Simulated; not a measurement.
The coordinates of a crystal:

```
Bi Te
1.0
     4.80479    0.00000    0.00000
     0.00000    4.80479    0.00000
     0.00000    0.00000    6.40865
Bi Te
2 2
Direct
  0.00000 0.00000 0.00000
  0.50000 0.50000 0.50000
  0.00000 0.00000 0.50000
  0.50000 0.50000 0.00000
```

> Work out the structure from the coordinates.

The material is BiTe. Space group I4/mmm (No. 139), lattice body-centred tetragonal. The cell holds 4 atoms (2 Bi, 2 Te), Z = 2. Around each Bi lie six Te in a distorted octahedral arrangement at 3.20 to 3.40 Å. About every Te there are six Bi in a distorted octahedral arrangement at 3.20 to 3.40 Å. The bonds build a three-dimensional framework.

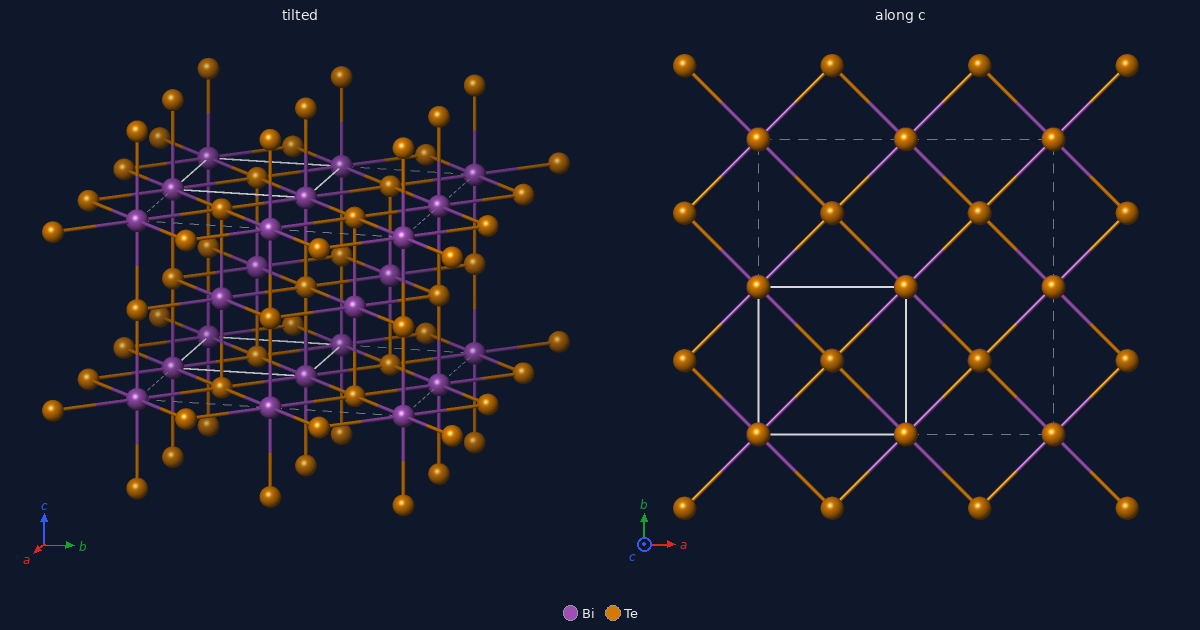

Crystal structure, ball-and-stick style, seen slightly off an axis and along the c axis. The picture spans 2×2×1 cells, one conventional unit cell being drawn with solid lines. Some atoms of the next cells are drawn as well. Colours: bismuth purple, tellurium orange.

Provenance: a structure based on an entry of the Crystallography Open Database. It was relaxed with the program, DFT PBE, scalar-relativistic, plane waves, PAW under a constraint or pressure on the cell, so some stress remains.

Cost: the PBE cell relaxation behind this (4 atoms in its input) took 2.6 min of wall time on one thread of AMD EPYC 7R43 (Zen 3), with a peak memory of 0.87 GiB. Command: `dft run input.yaml --threads 1 --pin off --max-ram 2560MiB --backend cpu --events-out ev --progress --plain --runs-dir out`. The host was shared, so the time is rough. The program was a development build.
